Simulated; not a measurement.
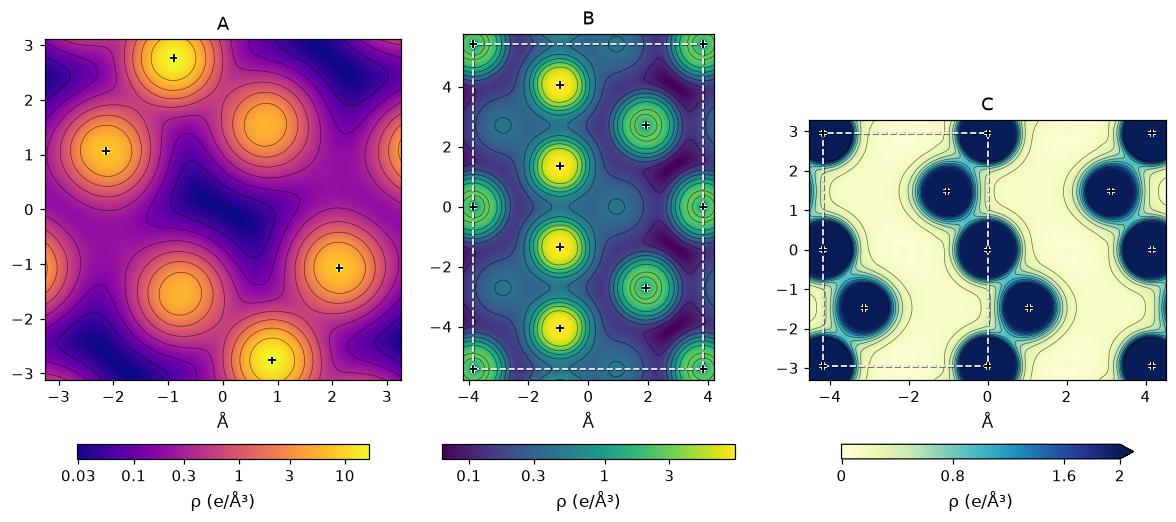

The valence electron density of 3 systems, each on a plane through atoms (crosses mark nuclei in the plane).

Level of theory: DFT PBE, scalar-relativistic, plane waves, PAW.

System 1: SrIr$_{2}$, the (011) plane of the conventional cell. Space group Fd-3m; changed on purpose from its base cell (volume × 0.97); computed pressure about 5 GPa in this cell; computed without spin polarisation.

System 2: Cu$_{2}$O, the (011) plane of the conventional cell. Space group Pn-3m; changed on purpose from its base cell (volume × 0.91); computed pressure about 13 GPa in this cell; computed without spin polarisation.

```
Cu O
1.0
     4.16522    0.00000    0.00000
     0.00000    4.16522    0.00000
     0.00000    0.00000    4.16522
Cu O
4 2
Direct
  0.25000 0.25000 0.25000
  0.25000 0.75000 0.75000
  0.75000 0.75000 0.25000
  0.75000 0.25000 0.75000
  0.00000 0.00000 0.00000
  0.50000 0.50000 0.50000
```

System 3: SnO$_{2}$, the (111) plane of the conventional cell. Space group P4₂/mnm.

Which map belongs to which system?

Answer. Panel A is system 3, SnO$_{2}$: the plane holds Sn and O. Sn–O (2.09 Å): ρ is about 0.61 e/Å³ halfway. Panel B is system 1, SrIr$_{2}$: the plane holds Sr and Ir. Ir–Ir (2.71 Å): ρ at the midpoint is about 0.44 e/Å³. Panel C is system 2, Cu$_{2}$O: the plane holds Cu and O. Cu–O (1.80 Å): ρ at the midpoint is about 0.92 e/Å³.

Wall times with 6 atoms in the input: PBE single point (2 runs), 2.7 to 16 s each; PBE cell relaxation, 12 s. They ran on 2 threads of various AMD EPYC and Arm Neoverse processors. Launch command: `dft run input.yaml --threads 2 --pin off --max-ram 5120MiB --backend cpu --events-out ev --progress --plain --runs-dir out`. The times give a sense of scale, and aren't a controlled comparison. The hosts were shared, and the program was a development build.
